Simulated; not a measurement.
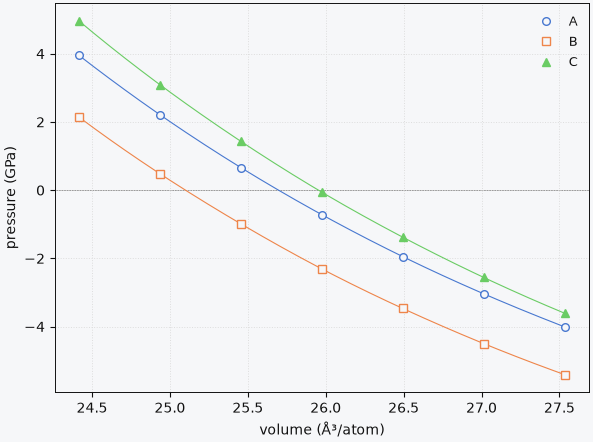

Plotted: pressure against volume, with one curve for each functional, for SnSeS (space group P3m1). The labels are replaced by letters. In alphabetical order the cases are: LDA; PBEsol; r2SCAN.

Computed with an electronic-structure code: plane-wave DFT, no spin polarisation; energies at scaled volumes of the given cell, shape and fractions fixed, counted from the fit's minimum, third-order Birch-Murnaghan fit. All runs: no spin polarisation.

```tsv
setting	value
k mesh	8×8×4
occupations	Fermi–Dirac
smearing width	0.05 eV
potentials	built-in PAW
```

### Which letter stands for which functional?

A: PBEsol; B: LDA; C: r2SCAN.

Note: the atomic fractions, and in a volume scan the shape, are frozen while scaling, which makes layered, chain and framework solids too stiff.

Run times: 24 timed runs behind this (inputs of 3 atoms) took 3.3 to 52 s of wall time each (median 5.1 s), on one thread of Intel Xeon at 2.3 GHz. The hosts were shared, and the program was a development build.
